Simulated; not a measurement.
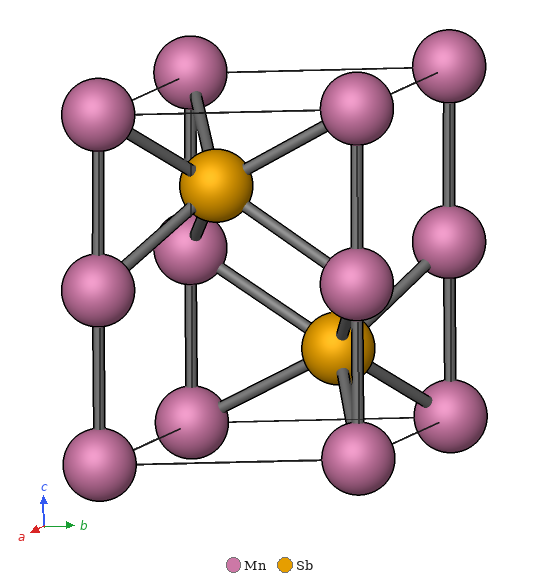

We look at a ball-and-stick model of the crystal slightly off an axis. The unit cell is drawn as a box. Cell: a = 4.09 Å, b = 4.09 Å, c = 5.55 Å, α = 90.62°, β = 89.34°, γ = 120.15°.

The cell started as a structure as deposited in the Crystallography Open Database. The cell was then strained or its atoms displaced on purpose. The program was used for an electronic-structure calculation on it.

What can be read from this drawing?

Answer. The solid is MnSb. The atoms as placed leave only P1. It is a distorted form of a primitive hexagonal structure, space group P6_3/mmc (No. 194) within 0.45 Å: nickel arsenide (NiAs) type. The cell comprises 2 formula units: 2 Mn, 2 Sb. Mn bonds to six Sb and two Mn in a distorted cubic arrangement (about 2.6 to 2.9 Å to Sb, 2.8 Å to Mn). Each Sb is bonded to six Mn at about 2.6 to 2.9 Å. The bonds build a three-dimensional framework.

Theory: DFT PBE, scalar-relativistic, plane waves, PAW. Numerical settings: 420 eV cutoff, the zone sampled with 10×10×6 points, Gaussian smearing of 0.05 eV, collinear spins.

Which atoms carry magnetic moments in this run, and how do they order?

Answer. The state reached is ferromagnetic. Sizes: Mn 3.1 to 3.2 μB; net moment 6.3 μB in the run's cell of 4 atoms.

What is the band gap, if any?

Answer. No gap: in this calculation bands cross the Fermi level.

Is the structure in equilibrium?

Answer. No. The largest force is 1.08 eV/Å, on Sb. The pressure is 1.4 GPa, so the cell would expand. The stress isn't hydrostatic: its largest component is 2.3 GPa in size.

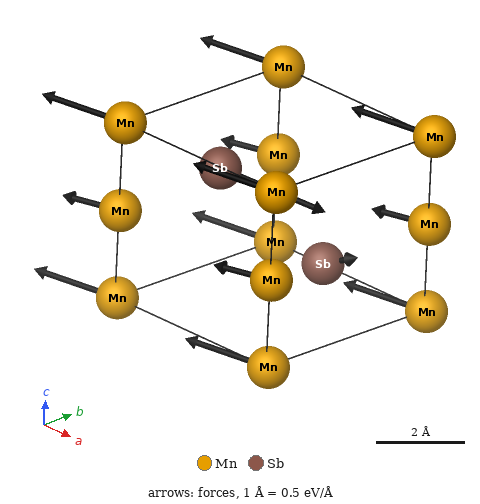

The forces as arrows. The run's cell of 4 atoms is drawn in a reduced setting, so axes and origin can differ from the first picture.

The PBE single point behind this (4 atoms in its input) took 70 s of wall time on 4 threads of Intel Xeon 6975P-C (Granite Rapids), with a peak memory of 2.1 GiB. Command: `dft run input.yaml --threads 4 --pin off --max-ram 7168MiB --backend cpu --events-out ev --progress --plain --runs-dir out`. The host was shared with other jobs. The program was a development build.
